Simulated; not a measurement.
**SbAs: density, localisation and related maps**

```yaml
crystal:
  lattice:
    - [0.00000, 2.39482, -3.66269]
    - [-4.07364, 0.00000, 0.00000]
    - [0.00000, 4.62589, 3.55397]
  atoms:
    - { symbol: As, position: [0.31559, 0.75000, 0.98968] }
    - { symbol: Sb, position: [0.76779, 0.25000, 0.47973] }
    - { symbol: Sb, position: [0.23221, 0.75000, 0.52027] }
    - { symbol: As, position: [0.68441, 0.25000, 0.01032] }
```

Space group P2₁/m.

The calculation used an electronic-structure code, DFT PBE+D3(BJ), scalar-relativistic, plane waves, PAW.

In a PAW calculation such maps are meaningful between the atoms, not at the nuclei.

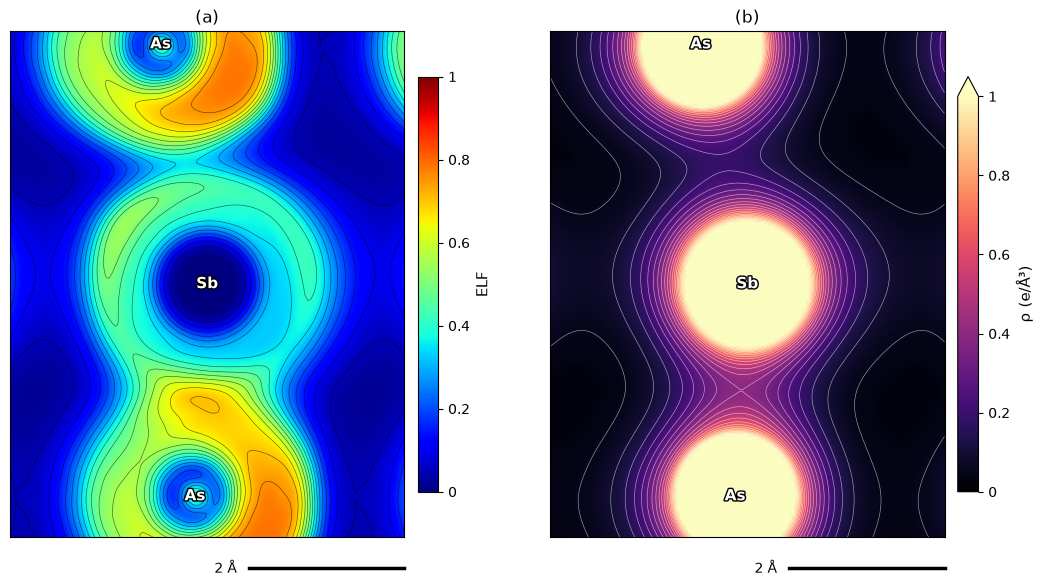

Figure 1. (a) electron localisation function; (b) valence electron density on the (010) plane of the conventional cell.

> Describe what can be read from this map.

- Atoms in the plane: Sb and As.
- Sb–As (2.73 Å): ρ is about 0.4 e/Å³ halfway; the ELF peaks at about 0.70 between the atoms.
- Sb–As (3.14 Å): ρ is about 0.19 e/Å³ halfway; the ELF is about 0.35 at the midpoint.
- Between the atoms the lowest density in this plane is 0.02 e/Å³.

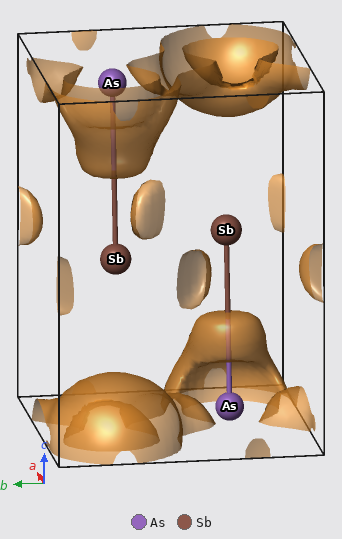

Figure 2. Isosurface of the ELF at 0.6 (orange), seen at an oblique angle. Core shells and regions of very low density are left out. Sticks mark near contacts.

> Where are the electrons localised?

The ELF exceeds this value in two regions between bonded Sb–Sb atoms and channels that run through the cell in one direction, counted in one cell of 4 atoms. Any copies at cell faces, edges or corners count once. Profiles from the grid: As–As (2.60 Å): the ELF peaks at about 0.70 between the atoms.

> Does the calculation make it a metal, or give it a gap?

It has no gap at the Fermi level at this level of theory.

Timing: the PBE+D3(BJ) cell relaxation behind this (4 atoms in its input) took 11 min of wall time on one thread of AMD EPYC 7R43 (Zen 3), with a peak memory of 0.93 GiB. Command: `dft run input.yaml --threads 1 --pin off --max-ram 2560MiB --backend cpu --events-out ev --progress --plain --runs-dir out`. The host was shared, and the program was a development build.
